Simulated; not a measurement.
System: LiNbO₂, space group P6_3/mmc (No. 194).

Structure:
```yaml
crystal:
  lattice:
    - [2.89213, 0.00000, 0.00000]
    - [-1.44606, 2.50466, 0.00000]
    - [0.00000, 0.00000, 10.39303]
  atoms:
    - { symbol: Li, position: [0.00000, 0.00000, 0.00000] }
    - { symbol: Li, position: [0.00000, 0.00000, 0.50000] }
    - { symbol: Nb, position: [0.33333, 0.66667, 0.75000] }
    - { symbol: Nb, position: [0.66667, 0.33333, 0.25000] }
    - { symbol: O, position: [0.33333, 0.66667, 0.12338] }
    - { symbol: O, position: [0.33333, 0.66667, 0.37662] }
    - { symbol: O, position: [0.66667, 0.33333, 0.62338] }
    - { symbol: O, position: [0.66667, 0.33333, 0.87662] }
```

Computed with an electronic-structure code: Born effective charges by linear response at the zone centre, in units of the proton charge, Cartesian axes of the given cell; DFT, PBEsol, plane waves, PAW. Level: PBEsol, no spin polarisation.

periodic directions 3; potentials PAW; wave cutoff 420 eV; k mesh 9×9×2.

Describe the result: the mean Born effective charge of each atom. The cases: Li 1; Li 2; Nb 1; Nb 2; O 1; O 2; O 3; O 4.

Nb 1 and Nb 2 share the largest size, 2.15 e, and the charges add up to 0.00 e. Nb 1 and Nb 2 are equally anisotropic; for Nb 1: its diagonal components run from 1.39 to 2.53 e.

```tsv
atom	mean Born effective charge (e)	Born charge xx (e)	Born charge zz (e)
Li 1	1.32	1.116	1.736
Li 2	1.32	1.116	1.736
Nb 1	2.15	2.531	1.391
Nb 2	2.15	2.531	1.391
O 1	-1.74	-1.824	-1.564
O 2	-1.74	-1.824	-1.564
O 3	-1.74	-1.824	-1.564
O 4	-1.74	-1.824	-1.564
```

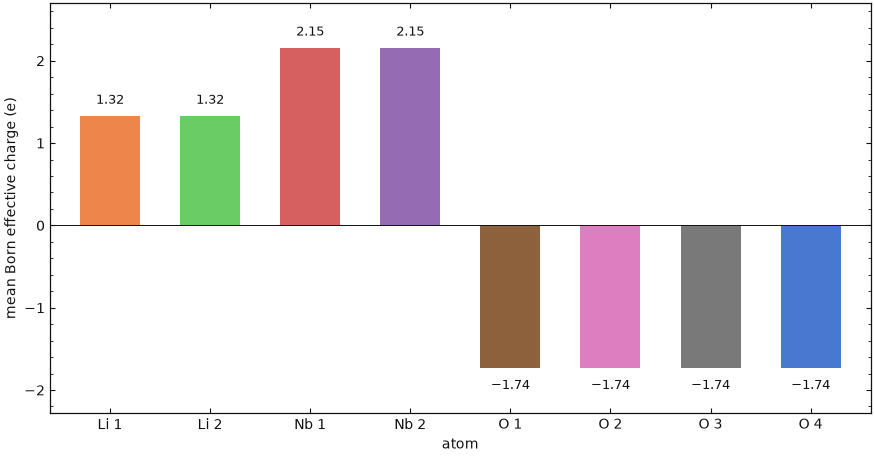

Limits of the calculation: response not fully shown to be converged on the k mesh.

Run time: the PBEsol phonon run behind this took 52 s on 4 threads of Intel Xeon 6975P-C (Granite Rapids), with a peak memory of 0.98 GiB. Launch command: `dft run input.yaml --threads 4 --pin off --max-ram 7372MiB --backend cpu --events-out ev --progress --plain --runs-dir out`. The host was shared with other jobs. The program was a development build.
